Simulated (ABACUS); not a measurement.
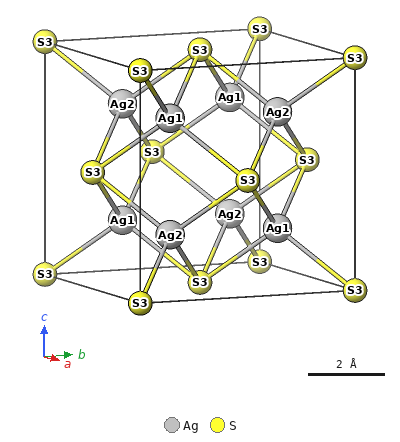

The structure (ball-and-stick view of the cell 4 times as large as that of the calculation, set on its symmetry axes, seen slightly off an axis; atoms are numbered from 1 in the order of the input).

**Band-structure run of Ag2S (part 1 of 2)**

Ag2S (3 atoms in the cell), computed with Kohn-Sham DFT of a periodic cell, TPSS, SG15 ONCV 1.2 PBE, no spin polarisation (ABACUS 3.10.1).

The structure derives from a Materials Project entry. It belongs to a series of runs on one base structure; here: bands on the converged density.

**The program's output**
```
ABACUS v3.10.1

               Atomic-orbital Based Ab-initio Computation at UStc

 ------------------------------------------------------------------------------------

 READING GENERAL INFORMATION
                           global_out_dir = OUT.Ag2S/
                           global_in_card = INPUT
                               pseudo_dir = ./
                              orbital_dir =
                                    DSIZE = 4
                                    GSIZE = 1

 READING UNITCELL INFORMATION
                                    ntype = 2
                  lattice constant (Bohr) = 1.88973
              lattice constant (Angstrom) = 1

 READING ATOM TYPE 1
                               atom label = Ag
                      L=0, number of zeta = 1
                      L=1, number of zeta = 1
                      L=2, number of zeta = 1
             number of atom for this type = 2

 READING ATOM TYPE 2
                               atom label = S
                      L=0, number of zeta = 1
                      L=1, number of zeta = 1
                      L=2, number of zeta = 1
             number of atom for this type = 1

                        TOTAL ATOM NUMBER = 3
DIRECT COORDINATES
    atom                   x                   y                   z     mag                  vx                  vy                  vz
taud_Ag1            0.2500000000        0.2500000000        0.2500000000  0.0000        0.0000000000        0.0000000000        0.0000000000
taud_Ag2            0.7500000000        0.7500000000        0.7500000000  0.0000        0.0000000000        0.0000000000        0.0000000000
taud_S1            0.0000000000        0.0000000000        0.0000000000  0.0000        0.0000000000        0.0000000000        0.0000000000

                          Volume (Bohr^3) = 411.486
                             Volume (A^3) = 60.9758

 Lattice vectors: (Cartesian coordinate: in unit of a_0)
                   +0            +3.12399            +3.12399
             +3.12399                  +0            +3.12399
             +3.12399            +3.12399                  +0
 Reciprocal vectors: (Cartesian coordinate: in unit of 2 pi/a_0)
            -0.160052           +0.160052           +0.160052
            +0.160052           -0.160052           +0.160052
            +0.160052           +0.160052           -0.160052
 The esolver type has been set to : ksdft_pw

                PAO radial cut off (Bohr) = 10

 Read in pseudopotential file is Ag_ONCV_PBE-1.2.upf
                     pseudopotential type = NC
          exchange-correlation functional = PBE
                 nonlocal core correction = 0
                        valence electrons = 19
                                     lmax = 2
                           number of zeta = 0
                     number of projectors = 6
                           L of projector = 0
                           L of projector = 0
                           L of projector = 1
                           L of projector = 1
                           L of projector = 2
                           L of projector = 2
 XC functional updated to : MGGA_X_TPSS+MGGA_C_TPSS
          exchange-correlation functional = MGGA_X_TPSS+MGGA_C_TPSS
                PAO radial cut off (Bohr) = 10

 Read in pseudopotential file is S_ONCV_PBE-1.2.upf
                     pseudopotential type = NC
          exchange-correlation functional = PBE
                 nonlocal core correction = 0
                        valence electrons = 6
                                     lmax = 1
                           number of zeta = 0
                     number of projectors = 4
                           L of projector = 0
                           L of projector = 0
                           L of projector = 1
                           L of projector = 1
 XC functional updated to : MGGA_X_TPSS+MGGA_C_TPSS
          exchange-correlation functional = MGGA_X_TPSS+MGGA_C_TPSS
     initial pseudo atomic orbital number = 0

 SETUP THE ELECTRONS NUMBER
            electron number of element Ag = 19
      total electron number of element Ag = 38
             electron number of element S = 6
       total electron number of element S = 6
            AUTOSET number of electrons:  = 44
                           occupied bands = 22
                                   NBANDS = 33
                                   NLOCAL = 27

%%%%%%%%%%%%%%%%%%%%%%%%%%%%%%%%%%%%%%%%%%%%%%%%%%%%%%%%%%%%%%%%%%%%%%%%%%%%%%%%%%%%%%%%%%%%%%%%%%%%%%%%%%
 Warning: the number of valence electrons in pseudopotential > 11 for Ag: [Kr] 4d10 5s1
 Pseudopotentials with additional electrons can yield (more) accurate outcomes, but may be less efficient.
 If you're confident that your chosen pseudopotential is appropriate, you can safely ignore this warning.
%%%%%%%%%%%%%%%%%%%%%%%%%%%%%%%%%%%%%%%%%%%%%%%%%%%%%%%%%%%%%%%%%%%%%%%%%%%%%%%%%%%%%%%%%%%%%%%%%%%%%%%%%%

 SETUP THE PLANE WAVE BASIS
 energy cutoff for charge/potential (unit:Ry) = 380
            fft grid for charge/potential = [ 54, 54, 54 ]
                        fft grid division = [ 1, 1, 1 ]
        big fft grid for charge/potential = [ 54, 54, 54 ]
                                     nbxx = 157464
                                     nrxx = 157464

 SETUP PLANE WAVES FOR CHARGE/POTENTIAL
                    number of plane waves = 51445
                         number of sticks = 1813

 PARALLEL PW FOR CHARGE/POTENTIAL
     PROC   COLUMNS(POT)             PW
        1           1813          51445
 --------------- sum -------------------
        1           1813          51445
                            number of |g| = 450
                                  max |g| = 34.3006
                                  min |g| = 0

----------- Double Check Mixing Parameters Begin ------------
mixing_type: broyden
mixing_beta: 0.7
mixing_gg0: 1
mixing_gg0_min: 0.1
mixing_ndim: 8
----------- Double Check Mixing Parameters End ------------

 SETUP K-POINTS
                                    nspin = 1
                                   nkstot = 102
K-POINTS DIRECT COORDINATES
 KPOINTS    DIRECT_X    DIRECT_Y    DIRECT_Z  WEIGHT
       1  0.00000000  0.00000000  0.00000000  1.0000
       2  0.05000000  0.00000000  0.05000000  1.0000
       3  0.10000000  0.00000000  0.10000000  1.0000
       4  0.15000000  0.00000000  0.15000000  1.0000
       5  0.20000000  0.00000000  0.20000000  1.0000
       6  0.25000000  0.00000000  0.25000000  1.0000
       7  0.30000000  0.00000000  0.30000000  1.0000
       8  0.35000000  0.00000000  0.35000000  1.0000
       9  0.40000000  0.00000000  0.40000000  1.0000
      10  0.45000000  0.00000000  0.45000000  1.0000
      11  0.50000000  0.00000000  0.50000000  1.0000
      12  0.50000000  0.02500000  0.52500000  1.0000
      13  0.50000000  0.05000000  0.55000000  1.0000
      14  0.50000000  0.07500000  0.57500000  1.0000
      15  0.50000000  0.10000000  0.60000000  1.0000
      16  0.50000000  0.12500000  0.62500000  1.0000
      17  0.50000000  0.15000000  0.65000000  1.0000
      18  0.50000000  0.17500000  0.67500000  1.0000
      19  0.50000000  0.20000000  0.70000000  1.0000
      20  0.50000000  0.22500000  0.72500000  1.0000
      21  0.50000000  0.25000000  0.75000000  1.0000
      22  0.48750000  0.26250000  0.75000000  1.0000
      23  0.47500000  0.27500000  0.75000000  1.0000
      24  0.46250000  0.28750000  0.75000000  1.0000
      25  0.45000000  0.30000000  0.75000000  1.0000
      26  0.43750000  0.31250000  0.75000000  1.0000
      27  0.42500000  0.32500000  0.75000000  1.0000
      28  0.41250000  0.33750000  0.75000000  1.0000
      29  0.40000000  0.35000000  0.75000000  1.0000
      30  0.38750000  0.36250000  0.75000000  1.0000
[... 72 further k points ...]

           k-point number in this process = 26
       minimum distributed K point number = 25

[... K-POINTS CARTESIAN COORDINATES: 26 rows ...]

[... K-POINTS DIRECT COORDINATES: 26 rows ...]

 SETUP PLANE WAVES FOR WAVE FUNCTIONS
     energy cutoff for wavefunc (unit:Ry) = 95
              fft grid for wave functions = [ 54, 54, 54 ]
                    number of plane waves = 7727
                         number of sticks = 511

 PARALLEL PW FOR WAVE FUNCTIONS
     PROC   COLUMNS(POT)             PW
        1            511           7727
 --------------- sum -------------------
        1            511           7727

 SETUP NONLOCAL PSEUDOPOTENTIALS IN PLANE WAVE BASIS
 Ag non-local projectors:
 projector 1 L=0
 projector 2 L=0
 projector 3 L=1
 projector 4 L=1
 projector 5 L=2
 projector 6 L=2
 S non-local projectors:
 projector 1 L=0
 projector 2 L=0
 projector 3 L=1
 projector 4 L=1
      TOTAL NUMBER OF NONLOCAL PROJECTORS = 44

 Init Non-Local PseudoPotential table :
 Init Non-Local-Pseudopotential done.

                                     npwx = 6476

 -------------------------------------------
 NONSELF-CONSISTENT
 -------------------------------------------
                                 init_chg = file
 try to read charge from file
 Read in the charge density: OUT.Ag2S//Ag2S-CHARGE-DENSITY.restart
 try to read kinetic energy density from file
 Read in the kinetic energy density: OUT.Ag2S//Ag2S-TAU-DENSITY.restart

 PW ALGORITHM --------------- ION=   1  ELEC=   1--------------------------------

 k(1/102) Iter steps (avg)=12 threshold=1e-07

 k(2/102) Iter steps (avg)=12 threshold=1e-07

 k(3/102) Iter steps (avg)=13 threshold=1e-07
 k(4/102) Iter steps (avg)=17 threshold=1e-07

 k(5/102) Iter steps (avg)=19 threshold=1e-07
 k(6/102) Iter steps (avg)=18 threshold=1e-07
 k(7/102) Iter steps (avg)=19 threshold=1e-07
 k(8/102) Iter steps (avg)=18 threshold=1e-07
 k(9/102) Iter steps (avg)=19 threshold=1e-07
 k(10/102) Iter steps (avg)=18 threshold=1e-07
 k(11/102) Iter steps (avg)=20 threshold=1e-07
 k(12/102) Iter steps (avg)=29 threshold=1e-07

 k(13/102) Iter steps (avg)=31 threshold=1e-07
 k(14/102) Iter steps (avg)=34 threshold=1e-07

 k(15/102) Iter steps (avg)=26 threshold=1e-07
 k(16/102) Iter steps (avg)=21 threshold=1e-07
 k(17/102) Iter steps (avg)=18 threshold=1e-07
 k(18/102) Iter steps (avg)=17 threshold=1e-07
 k(19/102) Iter steps (avg)=16 threshold=1e-07
 k(20/102) Iter steps (avg)=17 threshold=1e-07

 k(21/102) Iter steps (avg)=18 threshold=1e-07
 k(22/102) Iter steps (avg)=15 threshold=1e-07
 k(23/102) Iter steps (avg)=16 threshold=1e-07
 k(24/102) Iter steps (avg)=17 threshold=1e-07
 k(25/102) Iter steps (avg)=17 threshold=1e-07
 k(26/102) Iter steps (avg)=16 threshold=1e-07
[... levels at 26 k points of this process ...]

 Density error is 0.00000000000
                          Error Threshold = 1.00000000000e-07
----------------------------------------------------------
     Energy           Rydberg                 eV
----------------------------------------------------------
 E_KohnSham     -595.4925737607      -8102.0921198308
 E_KS(sigma->0) -595.4921835641      -8102.0868109344
 E_Harris       -595.4925737607      -8102.0921198308
 E_band         -47.4122138034       -645.0762625207
 E_one_elec     -319.7298524366      -4350.1478138371
 E_Hartree      174.7725570265       2377.9026295907
 E_xc           -58.5797495647       -797.0183814933
 E_Ewald        -391.9547483928      -5332.8179362983
 E_entropy(-TS) -0.0007803931        -0.0106177929
 E_descf        0.0000000000         0.0000000000
 E_exx          0.0000000000         0.0000000000
 E_Fermi        0.8378635701         11.3997187003
----------------------------------------------------------

 charge density convergence is achieved
 final etot is -8102.0921198 eV
 EFERMI = 11.399718700 eV
```

Hardware: the ABACUS run behind this (3 atoms in its input, one SCF iteration), on 4 MPI ranks of AMD EPYC 9R14 (Zen 4). Launch command: `OMP_NUM_THREADS=1 mpirun -np 4 abacus > log`.
